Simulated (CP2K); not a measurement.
**A series of single points on MoS$_{2}$**

System: MoS$_{2}$ (P-3m1, 3 atoms in the cell).
Method: Kohn-Sham DFT of a periodic cell, PBEsol, GTH-PBE with UZH-TZVP basis, no spin polarisation (CP2K 2026.2).

The 6 runs differ only in the geometry, by an even scaling of the cell at fixed fractional positions. The structure derives from a Materials Project entry.

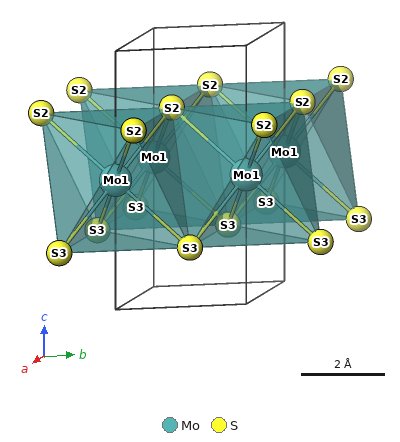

Figure 1. The structure of run 4 (polyhedral view of the cell of the calculation, seen slightly off an axis; polyhedra are completed across the faces of the cell; atoms are numbered from 1 in the order of the input). An atom can appear more than once, as a periodic image.

## Input of run 4
```
&GLOBAL
  PROJECT mos2_eos
  RUN_TYPE ENERGY_FORCE
  PRINT_LEVEL LOW
&END GLOBAL
&FORCE_EVAL
  METHOD QS
  STRESS_TENSOR ANALYTICAL
  &DFT
    BASIS_SET_FILE_NAME BASIS_MOLOPT_UZH
    POTENTIAL_FILE_NAME POTENTIAL_UZH
    WFN_RESTART_FILE_NAME previous-RESTART.kp
    &MGRID
      CUTOFF 450
      REL_CUTOFF 60
      NGRIDS 5
    &END MGRID
    &QS
      METHOD GPW
      EPS_DEFAULT 1.0E-10
    &END QS
    &KPOINTS
      SCHEME MONKHORST-PACK 9 9 4
      GAMMA_CENTERED T
      SYMMETRY T
      SYMMETRY_BACKEND SPGLIB
    &END KPOINTS
    &SCF
      SCF_GUESS RESTART
      EPS_SCF 1.0E-6
      MAX_SCF 100
      ADDED_MOS 15
      CHOLESKY OFF
      EPS_EIGVAL 1.0E-7
      &DIAGONALIZATION ON
        ALGORITHM STANDARD
      &END DIAGONALIZATION
      &MIXING ON
        METHOD BROYDEN_MIXING
        ALPHA 0.4
        BETA 1.5
        NBUFFER 8
      &END MIXING
      &SMEAR ON
        METHOD FERMI_DIRAC
        ELECTRONIC_TEMPERATURE 580.23
      &END SMEAR
    &END SCF
    &XC
      &XC_FUNCTIONAL
        &GGA_X_PBE_SOL
        &END GGA_X_PBE_SOL
        &GGA_C_PBE_SOL
        &END GGA_C_PBE_SOL
      &END XC_FUNCTIONAL
    &END XC
    &PRINT
      &KPOINTS ON
      &END KPOINTS
      &MULLIKEN ON
      &END MULLIKEN
      &MO ON
        ENERGIES T
        OCCUPATION_NUMBERS T
        &EACH
          QS_SCF 0
        &END EACH
        ADD_LAST NUMERIC
      &END MO
    &END PRINT
  &END DFT
  &SUBSYS
    &CELL
      A 3.2488391220 0.0000000000 0.0000000000
      B -1.6244195610 2.8135772124 0.0000000000
      C 0.0000000000 0.0000000000 6.3542790981
      PERIODIC XYZ
    &END CELL
    &COORD
      Mo  0.0000000000 0.0000000000 3.1771395491
      S   1.6244195612 0.9378590707 4.7319088797
      S   -0.0000000002 1.8757181417 1.6223702184
    &END COORD
    &KIND Mo
      BASIS_SET TZVP-MOLOPT-PBE-GTH-q14
      POTENTIAL GTH-PBE-q14
    &END KIND
    &KIND S
      BASIS_SET TZVP-MOLOPT-PBE-GTH-q6
      POTENTIAL GTH-PBE-q6
    &END KIND
    &PRINT
      &ATOMIC_COORDINATES ON
      &END ATOMIC_COORDINATES
      &CELL ON
      &END CELL
    &END PRINT
  &END SUBSYS
  &PRINT
    &FORCES ON
    &END FORCES
    &STRESS_TENSOR ON
    &END STRESS_TENSOR
  &END PRINT
&END FORCE_EVAL
```

Command:
```bash
OMP_NUM_THREADS=1 cp2k.psmp -i mos2_eos.inp -o mos2_eos.out
```

Run 5 differs from it as follows:
```diff
-      A 3.2488391220 0.0000000000 0.0000000000
-      B -1.6244195610 2.8135772124 0.0000000000
-      C 0.0000000000 0.0000000000 6.3542790981
+      A 3.2699360711 0.0000000000 0.0000000000
+      B -1.6349680355 2.8318477062 0.0000000000
+      C 0.0000000000 0.0000000000 6.3955418068
-      Mo  0.0000000000 0.0000000000 3.1771395491
-      S   1.6244195612 0.9378590707 4.7319088797
-      S   -0.0000000002 1.8757181417 1.6223702184
+      Mo  0.0000000000 0.0000000000 3.1977709034
+      S   1.6349680357 0.9439492353 4.7626364217
+      S   -0.0000000001 1.8878984709 1.6329053851
```

## Results, with one run withheld

| run | volume per atom (Å³) | free energy per atom, from the lowest run given (meV) | pressure (GPa) |
| --- | --- | --- | --- |
| 1 | 17.843 | 20.98 | 7.89 |
| 2 | 18.222 | 6.54 | 4.37 |
| 3 | 18.602 | 0.00 | 1.21 |
| 4 | 19.361 | 7.43 | −4.15 |
| 5 | 19.741 | ? | ? |
| 6 | 20.120 | 37.69 | −8.46 |

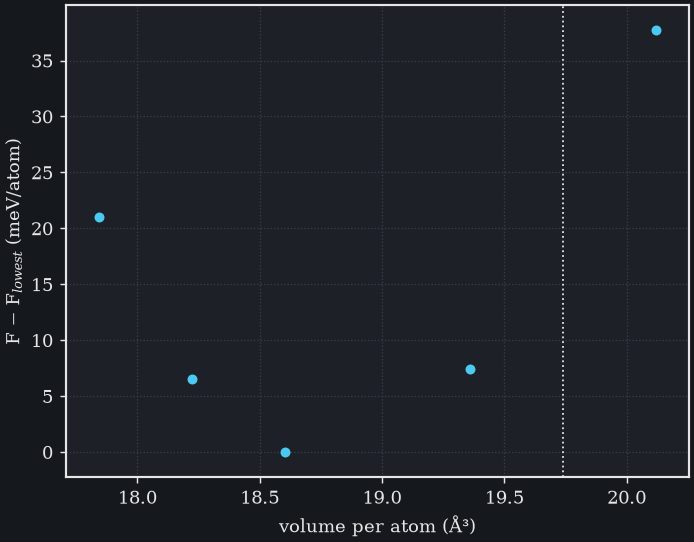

Figure 2. Free energy per atom of the runs given; the dotted line marks run 5.

What should run 5 give?

A cubic polynomial in V^(−2/3) (the Birch–Murnaghan form), fitted to the 5 runs given, misses them by at most 0.01 meV per atom. With x = V^(−2/3) − 0.14143 Å⁻², it reads F = −0.55345 − 391.17 x + 9.2544e+05 x² + 1.4069e+06 x³ (meV per atom). At run 5 it gives 20.03 meV per atom, and the run itself gives 20.02. The slope of the fit gives a pressure −dF/dV of −6.43 GPa there, and the run prints −6.42 GPa. The fit has its minimum at 18.759 Å³ per atom, where V d²F/dV² gives 141 GPa. Cell shape and fractional positions are held, so this is the stiffness under even scaling; the relaxed bulk modulus wasn't computed and can be far lower in a crystal of layers, chains or molecules like this one.

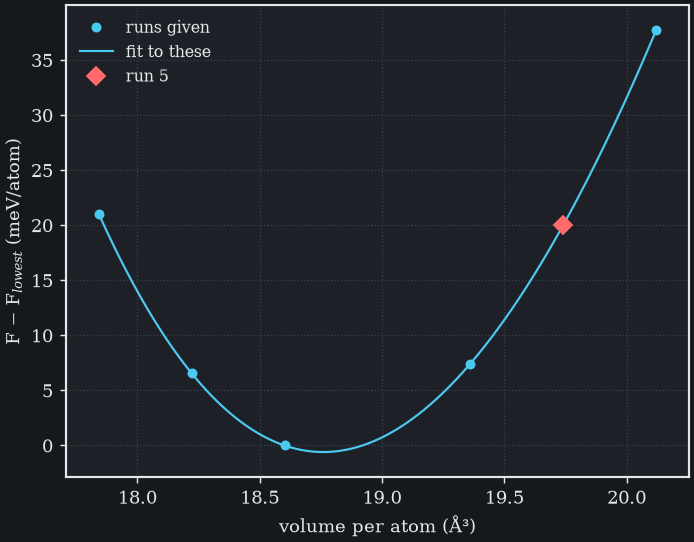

Figure 3. The fit and the withheld run.

## Some lines of the output (run 5)
```
[...]
 CELL| Volume [angstrom^3]:                                            59.222467
 CELL_REF| Volume [angstrom^3]:                                        59.222467
                        Smear method:                                FERMI_DIRAC
  Step     Update method      Time    Convergence         Total energy    Change
  Fermi energy:                                                 0.27986556981766
  Total energy:                                               -88.18442178260473
  Total energy (extrapolated to T->0):                        -88.18424940074367
 MO| E(Fermi):            0.279866 a.u.          7.615529 eV
```

Run times: 6 timed runs behind this (PBEsol single point; inputs of 3 atoms) needed 27 to 43 s of wall time each (median 40 s), on one thread of Arm Neoverse V2. The hosts were shared, so the times are rough.
